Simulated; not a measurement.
K₃LuSi₂O₇: band-structure calculation (part 1 of 3)

- system: K₃LuSi₂O₇ (26 atoms in the cell)
- method: DFT PBEsol, spin-orbit coupling, plane waves, PAW

The structure derives from an entry of the Crystallography Open Database. Figures and captions count atoms from 1; the log counts them from 0 in places.

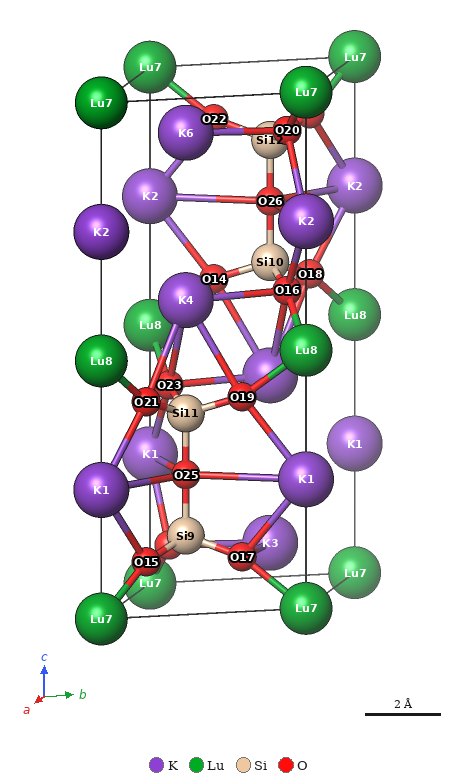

Figure 1. The structure (ball-and-stick view of the cell of the calculation, seen slightly off an axis; atoms are numbered from 1 in the order of the input). An atom can appear more than once, as a periodic image.

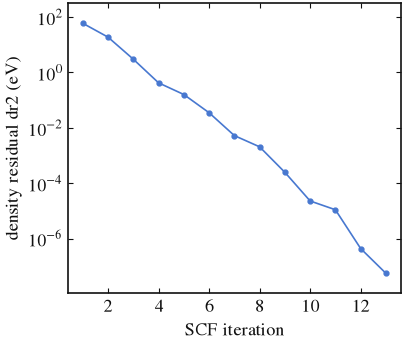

Figure 2. Convergence of the self-consistent field: density residual dr2 against the SCF iteration. The residual falls at every step.

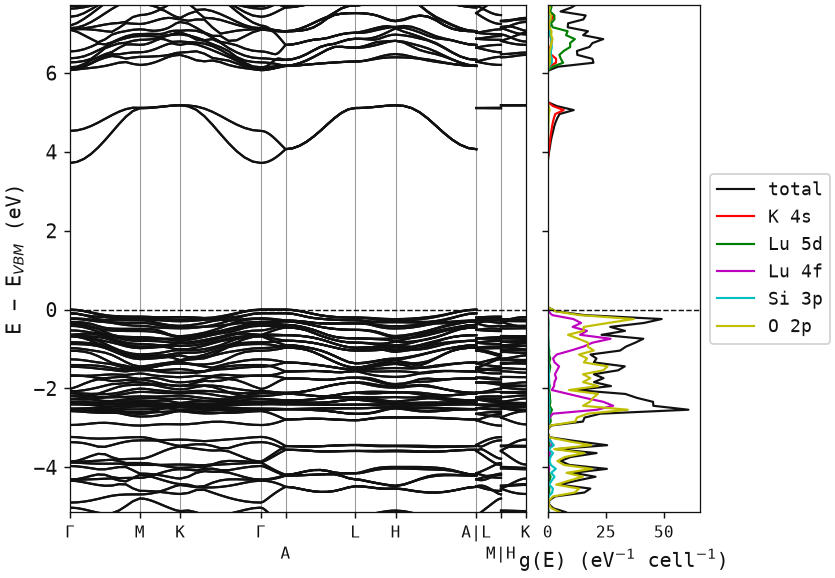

Figure 3. Band structure along Γ–M–K–Γ–A–L–H–A|L–M|H–K and density of states (projected on Löwdin-orthogonalised atomic shells), with energies from the valence-band top. There is a gap of 3.72 eV on this path, direct, at Γ.

These pictures come from the run below.

Input:
```yaml
crystal:
  lattice:
    - [5.7150509705, 0.0, 0.0]
    - [-2.8575254852, 4.9493793243, 0.0]
    - [0.0, 0.0, 13.9974413168]
  atoms:
    - { symbol: K, position: [0.0, 0.0, 0.25] }
    - { symbol: K, position: [0.0, 0.0, 0.75] }
    - { symbol: K, position: [0.3333333333, 0.6666666667, 0.0878377793] }
    - { symbol: K, position: [0.6666666667, 0.3333333333, 0.5878377793] }
    - { symbol: K, position: [0.3333333333, 0.6666666667, 0.4121622207] }
    - { symbol: K, position: [0.6666666667, 0.3333333333, 0.9121622207] }
    - { symbol: Lu, position: [0.0, 0.0, 0.0] }
    - { symbol: Lu, position: [0.0, 0.0, 0.5] }
    - { symbol: Si, position: [0.6666666667, 0.3333333333, 0.1316143944] }
    - { symbol: Si, position: [0.3333333333, 0.6666666667, 0.6316143944] }
    - { symbol: Si, position: [0.6666666667, 0.3333333333, 0.3683856056] }
    - { symbol: Si, position: [0.3333333333, 0.6666666667, 0.8683856056] }
    - { symbol: O, position: [0.3543605206, 0.1771802603, 0.0949905889] }
    - { symbol: O, position: [0.1771802603, 0.3543605206, 0.5949905889] }
    - { symbol: O, position: [0.8228197397, 0.1771802603, 0.0949905889] }
    - { symbol: O, position: [0.6456394794, 0.8228197397, 0.5949905889] }
    - { symbol: O, position: [0.8228197397, 0.6456394794, 0.0949905889] }
    - { symbol: O, position: [0.1771802603, 0.8228197397, 0.5949905889] }
    - { symbol: O, position: [0.8228197397, 0.6456394794, 0.4050094111] }
    - { symbol: O, position: [0.6456394794, 0.8228197397, 0.9050094111] }
    - { symbol: O, position: [0.8228197397, 0.1771802603, 0.4050094111] }
    - { symbol: O, position: [0.1771802603, 0.3543605206, 0.9050094111] }
    - { symbol: O, position: [0.3543605206, 0.1771802603, 0.4050094111] }
    - { symbol: O, position: [0.1771802603, 0.8228197397, 0.9050094111] }
    - { symbol: O, position: [0.6666666667, 0.3333333333, 0.25] }
    - { symbol: O, position: [0.3333333333, 0.6666666667, 0.75] }
basis:
  ecutwfc: 420
kpoints:
  mp_grid: { grid: [6, 6, 2] }
  band_path:
    path:
      - [[0.0, 0.0, 0.0], [0.5, 0.0, 0.0], [0.33333333, 0.33333333, 0.0], [0.0, 0.0, 0.0], [0.0, 0.0, 0.5], [0.5, 0.0, 0.5], [0.33333333, 0.33333333, 0.5], [0.0, 0.0, 0.5]]
      - [[0.5, 0.0, 0.5], [0.5, 0.0, 0.0]]
      - [[0.33333333, 0.33333333, 0.5], [0.33333333, 0.33333333, 0.0]]
    npoints: 10
hamiltonian:
  xc: pbesol
scf:
  occupations: { method: gaussian, width: 0.02 }
output:
  forces: true
  stress: true
  eigenvalues: true
  populations: true
  dos: { projected: true, de: 0.02 }
  bader: false
magnetization:
  noncollinear: true
  spin_orbit: true
```

Run as:
```bash
dft run input.yaml --threads 8 --pin off --max-ram 22528MiB --backend cpu --events-out ev --progress --plain --runs-dir out
```

Output:
```
Lu: projections on atomic orbitals take those of the free atom [Kr 4d10] 4f14 5s2 5p6 5d1 6s2, of charge +0.00 (hamiltonian.pseudopotentials.projection_atoms); the dataset's partial waves leave at most 6.8e-7 of an orbital's norm unspanned inside its sphere
Engine: dft, aarch64-unknown-linux-gnu
Pseudopotentials: kind: paw_fr
Pseudopotential: K, paw_fr, valence charge 9, recommended cutoff 420 eV (normal), K.paw#standard-fr
Pseudopotential: Lu, paw_fr, valence charge 25, recommended cutoff 420 eV (normal), Lu.paw#standard-fr
Pseudopotential: Si, paw_fr, valence charge 4, recommended cutoff 420 eV (normal), Si.paw#standard-fr
Pseudopotential: O, paw_fr, valence charge 6, recommended cutoff 420 eV (normal), O.paw#standard-fr
Functional definition: PBEsol
  exchange = pbesol_x
  correlation = pbesol_c
non-collinear run that drives no moment, with spin-orbit: no starting moment large enough to seed its density (crystal.atoms[].spin), no starting occupations that ask for one, no magnetisation constraint and no magnetic field, so the semilocal B_xc is pinned to zero
Crystal: 26 atoms, lattice volume = 395.931 Å³
Basis set: ecut = 420 eV, 7787 PW (Γ), exchange–correlation on 80×80×192 points (8 copies of the dense FFT grid, shifted against one another)
Bands: 256, of which v1, the nominal top of the filled ones, is band 204 counted from 1 (203 counted from 0)
Symmetry: 24 space group operations + 24 with time reversal
Magnetic group: BNS 194.264 (UNI 1494), of the structure as read, at distance tolerance 7.3e-5 Å
k-points: 14 of 72
Projection manifold: j_resolved (fully-relativistic pseudo-atomic orbitals)
Non-local potential: K, projectors of the file, l = 0: 3, l = 1: 4, l = 2: 4
Non-local potential: Lu, projectors of the file, l = 0: 3, l = 1: 4, l = 2: 4, l = 3: 6
Non-local potential: Si, projectors of the file, l = 0: 2, l = 1: 4, l = 2: 4
Non-local potential: O, projectors of the file, l = 0: 2, l = 1: 4, l = 2: 2
PAW form: soft (Blöchl's): semilocal exchange-correlation on the pseudo side does not see the compensation charge
PAW frozen core: K, regenerated for the run's functional, and the local potential with it (the file was generated under x = pbe(κ = 0.804, μ = 0.2195149727645171), c = pbe(β = 0.06672455060314922))
PAW frozen core: Lu, regenerated for the run's functional, and the local potential with it (the file was generated under x = pbe(κ = 0.804, μ = 0.2195149727645171), c = pbe(β = 0.06672455060314922))
PAW frozen core: Si, regenerated for the run's functional, and the local potential with it (the file was generated under x = pbe(κ = 0.804, μ = 0.2195149727645171), c = pbe(β = 0.06672455060314922))
PAW frozen core: O, regenerated for the run's functional, and the local potential with it (the file was generated under x = pbe(κ = 0.804, μ = 0.2195149727645171), c = pbe(β = 0.06672455060314922))
PAW one-centre angular grid: K, 110 points (default); XC on 64 Gauss nodes
PAW one-centre angular grid: Lu, 590 points (default); XC on 64 Gauss nodes
PAW one-centre angular grid: Si, 110 points (default); XC on 64 Gauss nodes
PAW one-centre angular grid: O, 110 points (default); XC on 64 Gauss nodes
Initial density: superposition of atomic densities (chi_scale 0.1, normalization cell, long waves kept (reshape's long-wave potential 0.08 eV rms))
Initial wavefunctions: pseudopotential atomic-orbital guess
Functional: x = pbesol(κ = 0.804, μ = 0.12345679012345678), c = pbesol(β = 0.046)
SCF iter   1: F=—  HF=-48743.867295 eV  |F-HF|=—  |Δ(HF+E_count)|=         —  Δρ=8.61e-2  dr2=5.96e1  dr2_m=0.00e0 (ungated)  ethr=3.10e-3  |M|=0.00e0 ∫|m|=0.00e0 μB  |m|>n=0.0e0 m-floor=0.0e0 τ_xc=0.0e0  β_m=0.30  ⟨swp⟩=6.8  Hψ=8750  notcnv=0  defer=350
preconditioner: auto → Resta (q_TF=auto, 2.443 Å⁻¹)  ε∞=3.9  [insulator: Δε(μ)=2.091 eV  Ē_g=14.562 eV  σ=0.020 eV  W_gap=1.00  n_scr=94 (ndim 8)  ℏωp=24.8 eV  f_vac=0.047  D(μ)=0.00/eV (n_scr^D=0)  ε∞_Penn≈3.9]
spin=Noncollinear: Resta preconditioning applied to the charge; magnetization (m_x, m_y, m_z) channels mix plain (no charge-response kernel on spin).
SCF iter   2: F=—  HF=-48732.572923 eV  |F-HF|=—  |Δ(HF+E_count)|=    1.13e1  Δρ=4.81e-2  dr2=1.88e1  dr2_m=0.00e0 (ungated)  ethr=3.10e-3  |M|=0.00e0 ∫|m|=0.00e0 μB  |m|>n=0.0e0 m-floor=0.0e0 τ_xc=0.0e0  β_m=0.45  ⟨swp⟩=3.0  Hψ=3602  notcnv=0  defer=626
SCF iter   3: F=—  HF=-48727.044780 eV  |F-HF|=—  |Δ(HF+E_count)|=    5.53e0  Δρ=2.23e-2  dr2=3.01e0  dr2_m=0.00e0 (ungated)  ethr=3.10e-3  |M|=0.00e0 ∫|m|=0.00e0 μB  |m|>n=0.0e0 m-floor=0.0e0 τ_xc=0.0e0  β_m=0.44  ⟨swp⟩=3.0  Hψ=3550  notcnv=0  defer=672
SCF iter   4: F=—  HF=-48726.234198 eV  |F-HF|=—  |Δ(HF+E_count)|=   8.11e-1  Δρ=1.04e-2  dr2=4.22e-1  dr2_m=0.00e0 (ungated)  ethr=1.47e-3  |M|=0.00e0 ∫|m|=0.00e0 μB  |m|>n=0.0e0 m-floor=0.0e0 τ_xc=0.0e0  β_m=0.67  ⟨swp⟩=2.0  Hψ=3528  notcnv=0  defer=672
SCF iter   5: F=—  HF=-48726.379710 eV  |F-HF|=—  |Δ(HF+E_count)|=   1.46e-1  Δρ=6.10e-3  dr2=1.60e-1  dr2_m=0.00e0 (ungated)  ethr=2.07e-4  |M|=0.00e0 ∫|m|=0.00e0 μB  |m|>n=0.0e0 m-floor=0.0e0 τ_xc=0.0e0  β_m=0.62  ⟨swp⟩=3.0  Hψ=3555  notcnv=0  defer=672
SCF iter   6: F=—  HF=-48726.349839 eV  |F-HF|=—  |Δ(HF+E_count)|=   2.99e-2  Δρ=2.37e-3  dr2=3.52e-2  dr2_m=0.00e0 (ungated)  ethr=7.85e-5  |M|=0.00e0 ∫|m|=0.00e0 μB  |m|>n=0.0e0 m-floor=0.0e0 τ_xc=0.0e0  β_m=0.68  ⟨swp⟩=3.0  Hψ=2938  notcnv=0  defer=672
SCF iter   7: F=—  HF=-48726.349888 eV  |F-HF|=—  |Δ(HF+E_count)|=   4.89e-5  Δρ=8.78e-4  dr2=5.27e-3  dr2_m=0.00e0 (ungated)  ethr=1.73e-5  |M|=0.00e0 ∫|m|=0.00e0 μB  |m|>n=0.0e0 m-floor=0.0e0 τ_xc=0.0e0  β_m=0.84  ⟨swp⟩=2.8  Hψ=3546  notcnv=0  defer=672
SCF iter   8: F=—  HF=-48726.356083 eV  |F-HF|=—  |Δ(HF+E_count)|=   6.19e-3  Δρ=7.35e-4  dr2=2.07e-3  dr2_m=0.00e0 (ungated)  ethr=2.58e-6  |M|=0.00e0 ∫|m|=0.00e0 μB  |m|>n=0.0e0 m-floor=0.0e0 τ_xc=0.0e0  β_m=0.80  ⟨swp⟩=3.0  Hψ=2940  notcnv=0  defer=672
SCF iter   9: F=—  HF=-48726.356929 eV  |F-HF|=—  |Δ(HF+E_count)|=   8.47e-4  Δρ=2.49e-4  dr2=2.49e-4  dr2_m=0.00e0 (ungated)  ethr=1.01e-6  |M|=0.00e0 ∫|m|=0.00e0 μB  |m|>n=0.0e0 m-floor=0.0e0 τ_xc=0.0e0  β_m=0.78  ⟨swp⟩=2.0  Hψ=2716  notcnv=0  defer=672
SCF iter  10: F=—  HF=-48726.357163 eV  |F-HF|=—  |Δ(HF+E_count)|=   2.34e-4  Δρ=5.06e-5  dr2=2.30e-5  dr2_m=0.00e0 (ungated)  ethr=1.22e-7  |M|=0.00e0 ∫|m|=0.00e0 μB  |m|>n=0.0e0 m-floor=0.0e0 τ_xc=0.0e0  β_m=0.89  ⟨swp⟩=2.0  Hψ=2716  notcnv=0  defer=672
SCF iter  11: F=—  HF=-48726.357622 eV  |F-HF|=—  |Δ(HF+E_count)|=   4.59e-4  Δρ=5.77e-5  dr2=1.11e-5  dr2_m=0.00e0 (ungated)  ethr=1.13e-8  |M|=0.00e0 ∫|m|=0.00e0 μB  |m|>n=0.0e0 m-floor=0.0e0 τ_xc=0.0e0  β_m=0.69  ⟨swp⟩=2.1  Hψ=3081  notcnv=0  defer=672
SCF iter  12: F=—  HF=-48726.357619 eV  |F-HF|=—  |Δ(HF+E_count)|=   3.43e-6  Δρ=1.10e-5  dr2=4.42e-7  dr2_m=0.00e0 (ungated)  ethr=5.46e-9  |M|=0.00e0 ∫|m|=0.00e0 μB  |m|>n=0.0e0 m-floor=0.0e0 τ_xc=0.0e0  β_m=0.84  ⟨swp⟩=2.1  Hψ=2957  notcnv=0  defer=672
SCF iter  13: F=-48726.357619 eV  HF=-48726.357619 eV  |F-HF|=1.11e-7  |Δ(HF+E_count)|=   7.45e-7  Δρ=3.78e-6  dr2=5.64e-8  dr2_m=0.00e0 (ungated)  ethr=4.90e-11  |M|=0.00e0 ∫|m|=0.00e0 μB  |m|>n=0.0e0 m-floor=0.0e0 τ_xc=0.0e0  ⟨swp⟩=16.8  Hψ=11751  notcnv=0
SCF 1 converged in 13 iterations: F = -48726.357619 eV  dr2 = 5.64e-8
  greatest PAW one-centre occupation: 0.998 electrons in one spin orbital (limit 2), on the Lu atom at site 6 (counted from 0), in its partial waves of l = 0
NSCF: frozen V_eff on 93 k-points
SCF converged after 13 iterations
Magnetization: |M| = 0.0000 μB,  M = (+0.0000, +0.0000, +0.0000) μB
Absolute magnetization: 0.0000 μB (∫|m|)
  site 0: m = (+0.0000, +0.0000, +0.0000) μB, |m| = 0.0000 μB  (R = 1.15 Å)
  site 1: m = (+0.0000, +0.0000, +0.0000) μB, |m| = 0.0000 μB  (R = 1.15 Å)
  site 2: m = (+0.0000, +0.0000, +0.0000) μB, |m| = 0.0000 μB  (R = 1.18 Å)
  site 3: m = (+0.0000, +0.0000, +0.0000) μB, |m| = 0.0000 μB  (R = 1.18 Å)
  site 4: m = (+0.0000, +0.0000, +0.0000) μB, |m| = 0.0000 μB  (R = 1.18 Å)
  site 5: m = (+0.0000, +0.0000, +0.0000) μB, |m| = 0.0000 μB  (R = 1.18 Å)
  site 6: m = (+0.0000, +0.0000, +0.0000) μB, |m| = 0.0000 μB  (R = 0.91 Å)
  site 7: m = (+0.0000, +0.0000, +0.0000) μB, |m| = 0.0000 μB  (R = 0.91 Å)
  site 8: m = (+0.0000, +0.0000, +0.0000) μB, |m| = 0.0000 μB  (R = 0.67 Å)
  site 9: m = (+0.0000, +0.0000, +0.0000) μB, |m| = 0.0000 μB  (R = 0.67 Å)
  site 10: m = (+0.0000, +0.0000, +0.0000) μB, |m| = 0.0000 μB  (R = 0.67 Å)
  site 11: m = (+0.0000, +0.0000, +0.0000) μB, |m| = 0.0000 μB  (R = 0.67 Å)
  site 12: m = (+0.0000, +0.0000, +0.0000) μB, |m| = 0.0000 μB  (R = 0.67 Å)
  site 13: m = (+0.0000, +0.0000, +0.0000) μB, |m| = 0.0000 μB  (R = 0.67 Å)
  site 14: m = (+0.0000, +0.0000, +0.0000) μB, |m| = 0.0000 μB  (R = 0.67 Å)
  site 15: m = (+0.0000, +0.0000, +0.0000) μB, |m| = 0.0000 μB  (R = 0.67 Å)
  site 16: m = (+0.0000, +0.0000, +0.0000) μB, |m| = 0.0000 μB  (R = 0.67 Å)
  site 17: m = (+0.0000, +0.0000, +0.0000) μB, |m| = 0.0000 μB  (R = 0.67 Å)
  site 18: m = (+0.0000, +0.0000, +0.0000) μB, |m| = 0.0000 μB  (R = 0.67 Å)
  site 19: m = (+0.0000, +0.0000, +0.0000) μB, |m| = 0.0000 μB  (R = 0.67 Å)
  site 20: m = (+0.0000, +0.0000, +0.0000) μB, |m| = 0.0000 μB  (R = 0.67 Å)
  site 21: m = (+0.0000, +0.0000, +0.0000) μB, |m| = 0.0000 μB  (R = 0.67 Å)
  site 22: m = (+0.0000, +0.0000, +0.0000) μB, |m| = 0.0000 μB  (R = 0.67 Å)
  site 23: m = (+0.0000, +0.0000, +0.0000) μB, |m| = 0.0000 μB  (R = 0.67 Å)
  site 24: m = (+0.0000, +0.0000, +0.0000) μB, |m| = 0.0000 μB  (R = 0.68 Å)
  site 25: m = (+0.0000, +0.0000, +0.0000) μB, |m| = 0.0000 μB  (R = 0.68 Å)
Free energy (F): -48726.357619 eV
Harris-Foulkes:  -48726.357619 eV  (|F-HF|=1.11e-7)
Internal energy: -48726.357619 eV  (E = F + TS)
E sigma→0 (E₀):  -48726.357619 eV
Fermi energy:    7.429218 eV
--- Per-component energies (eV) ---
  E_band       = -843.690695
  E_kinetic    = 5027.620490
  E_local      = -27662.096593  (includes V_loc(G=0)·N_el)
  E_nonlocal   = 2019.478496
  E_hartree    = 11392.430062
  E_xc         = -2490.716554
  E_vxc        = -3017.550581  (∫ρ·V_xc dr)
  E_paw        = -23251.316317  (= ΣΔE_a)
  E_vpaw       = 3.982686  (= ΣTr[D̂ρ^β])
  E_aug_tail   = 0.035156  (compensation charges beyond the density's cutoff)
  E_ewald      = -13765.455715
  E_core_change = 3.663356  (= ΣΔE_core)
  E_smearing   = -0.000000  (= −TS)
  E_closure    = -0.000000  (closes the sum)
  Σ components = -48726.357619   (vs F -48726.357619, Δ=0.00e0)
--- Forces (eV/Å), atoms counted from 1 ---
  atom   1  K     -0.00000000    -0.00000000    -0.00000000
  atom   2  K      0.00000000     0.00000000     0.00000000
  atom   3  K      0.00000000    -0.00000000    -0.00093354
  atom   4  K      0.00000000     0.00000000    -0.00093354
  atom   5  K      0.00000000    -0.00000000     0.00093354
  atom   6  K      0.00000000     0.00000000     0.00093354
  atom   7  Lu     0.00000000    -0.00000000     0.00000000
  atom   8  Lu     0.00000000    -0.00000000     0.00000000
  atom   9  Si    -0.00000000    -0.00000000    -0.00062127
  atom  10  Si     0.00000000     0.00000000    -0.00062127
  atom  11  Si    -0.00000000    -0.00000000     0.00062127
  atom  12  Si     0.00000000     0.00000000     0.00062127
  atom  13  O     -0.00917311    -0.00529610    -0.00702615
  atom  14  O     -0.00000000    -0.01059219    -0.00702615
  atom  15  O      0.00917311    -0.00529610    -0.00702615
  atom  16  O      0.00917311     0.00529610    -0.00702615
  atom  17  O      0.00000000     0.01059219    -0.00702615
  atom  18  O     -0.00917311     0.00529610    -0.00702615
  atom  19  O      0.00000000     0.01059219     0.00702615
  atom  20  O      0.00917311     0.00529610     0.00702615
  atom  21  O      0.00917311    -0.00529610     0.00702615
  atom  22  O     -0.00000000    -0.01059219     0.00702615
  atom  23  O     -0.00917311    -0.00529610     0.00702615
  atom  24  O     -0.00917311     0.00529610     0.00702615
  atom  25  O     -0.00000000     0.00000000     0.00000000
  atom  26  O     -0.00000000    -0.00000000    -0.00000000
  max |Σ_I F_I| component: 3.08e-17 eV/Å
--- Stress (GPa, compression-positive) ---
       -0.046846       0.000000       0.000000
        0.000000      -0.046846      -0.000000
        0.000000      -0.000000      -0.046914
  P = ⅓ Tr σ = -0.0469 GPa (-0.469 kbar)
--- Band table (eV; the first three rows and the last of 14) ---
```

Timing: the PBEsol single point with spin-orbit coupling behind this (26 atoms in its input) took 19 min of wall time on 8 threads of Arm Neoverse V1, with a peak memory of 16 GiB. The host was shared with other jobs. The program was a development build.
